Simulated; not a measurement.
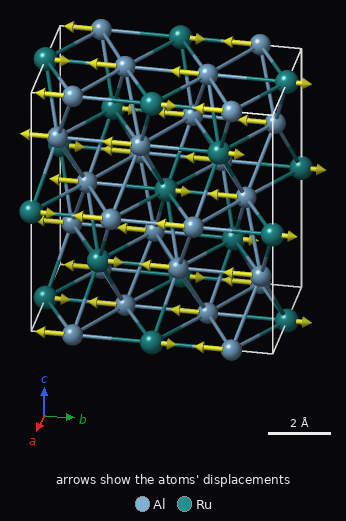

Phonons of crystalline Al2Ru, space group Fddd (No. 70), at the zone centre. The optical levels lie at 127, 174, 203, 219, 231, 234, 238, 258, 288, 336, 341, 369, 379, 403, 457 cm⁻¹. One mode is drawn. The yellow arrows give the relative displacements of the atoms. Style: ball-and-stick. Shown: the conventional cell (4 times the calculation's cell), from a free direction. Lengths and directions refer to the drawn axes.

Method: DFT PBE, scalar-relativistic, plane waves, PAW. Settings: plane-wave cutoff 420 eV; k-point mesh 10 × 10 × 10; occupations gaussian; smearing width 0.01 eV; no spin polarisation.

Frequencies are those without the non-analytic (LO–TO) term.

**To which level does it belong?**

The level at 231 cm⁻¹. This is the B₂u mode, optical level 5 of 15, counted from below, infrared-active by symmetry. The Al sublattice moves against the Ru sublattice, along b; the kinetic energy is shared as Al 65 %, Ru 35 %.

Timing: a run of the PBE phonon calculation behind this took 2.2 min (wall time) on 2 threads of Intel Xeon 6975P-C (Granite Rapids), with a peak memory of 2.3 GiB. The host was shared, and the program was a development build.
